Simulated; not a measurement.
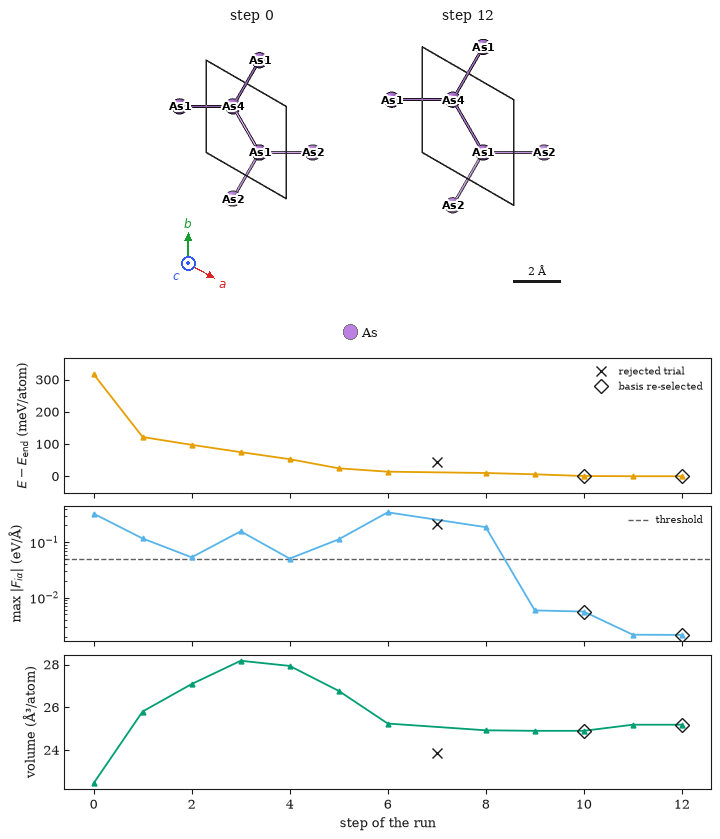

First and last geometry of a relaxation of solid As (a generated structure, set up in P6_3/mmc) (coarse preliminary run), with the history of the run. The picture is a ball-and-stick view of the cell of the calculation, seen along the c axis.

Case: Ge → As on all its sites, cell and atoms relaxed.

All numbers below come from an electronic-structure code, DFT PBEsol, scalar-relativistic, plane waves, PAW. Set-up: plane-wave cutoff 420 eV; k-point mesh 6 × 6 × 4; occupations gaussian; smearing width 0.1 eV; no spin polarisation; cell and atoms relaxed; force threshold 0.05 eV/Å; at most 60 steps.

Q: Read the history and describe the run.

A: It converged. Over 9 accepted moves (12 points after the start) the energy falls by 317 meV per atom. The largest force component goes from 0.33 to 0.0021 eV/Å. Pressure: 15.94 GPa at the start and 0.08 GPa at the end. The line search rejected the trial step at point 7 of the run, counted from 0. At 2 points the geometry stayed and the basis and grid were re-selected for the new cell (energy shift of 5.3 meV per atom at most each time). The largest moves relative to the cell, 0.19 Å, are those of As atoms. The drawn cell changes as follows: a = b 3.975 → 4.551 Å (+14.5 %), c 6.560 → 5.617 Å (−14.4 %); the volume changes by +12.2 %. Among the contacts that change: As–As 4.105 → 3.145 Å, As–As 2.439 → 2.649 Å, As–As 2.455 → 2.472 Å. Among the angles between lasting bonds that change: As–As–As 109.8° → 97.3°, As–As–As 109.2° → 118.4°. The space group stays P6_3/mmc (No. 194).

Time and hardware: the PBEsol cell relaxation behind this (4 atoms in its input) needed 26 s of wall time on one thread of Intel Xeon 6975P-C (Granite Rapids), with a peak memory of 0.41 GiB. The command was `dft run input.yaml --threads 1 --pin off --max-ram 2560MiB --backend cpu --events-out ev --progress --plain --runs-dir out`. The host was shared, so the time is rough. The program was a development build.
